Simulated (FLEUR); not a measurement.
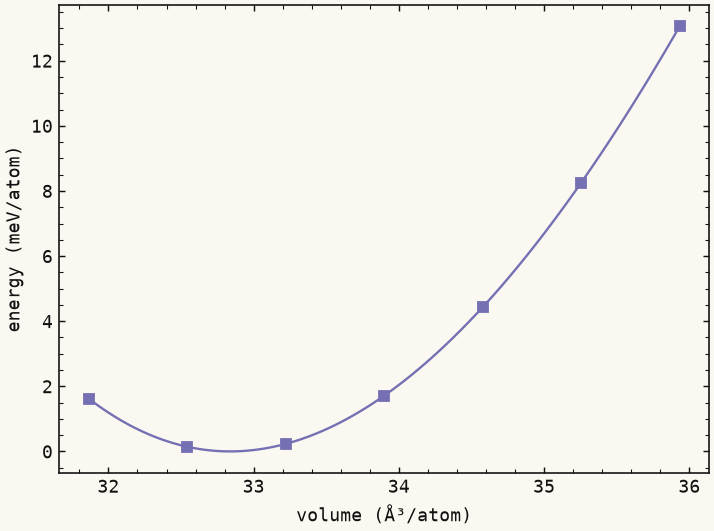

Figure. Energy against volume for NaI, space group Fm-3m (No. 225).

A third-order Birch–Murnaghan fit gives V0 = 32.84 Å³/atom, B0 = 17 GPa and B′ = 4.7. The energy is 1.62 meV/atom at volume 31.86 Å³/atom and 13.06 meV/atom at 35.93 Å³/atom; the lowest computed point is at volume 32.54 Å³/atom (0.14 meV/atom), in a single well.

Computed with FLEUR MaX-R8.1 (later development tree): all-electron LAPW DFT, no spin polarisation; energies at scaled volumes of the given cell, shape and fractions fixed, counted from the fit's minimum, third-order Birch-Murnaghan fit. Level: PBEsol.

- k mesh: 7×7×7
- occupations: Fermi–Dirac
- smearing width: 0.05 eV
- potentials: all electron
- program settings: basis FLAPW, kmax 4.1 1/bohr

Cell as given: a = 4.577 Å, b = 4.577 Å, c = 4.577 Å, α = 60.00°, β = 60.00°, γ = 60.00°; 2 atoms.
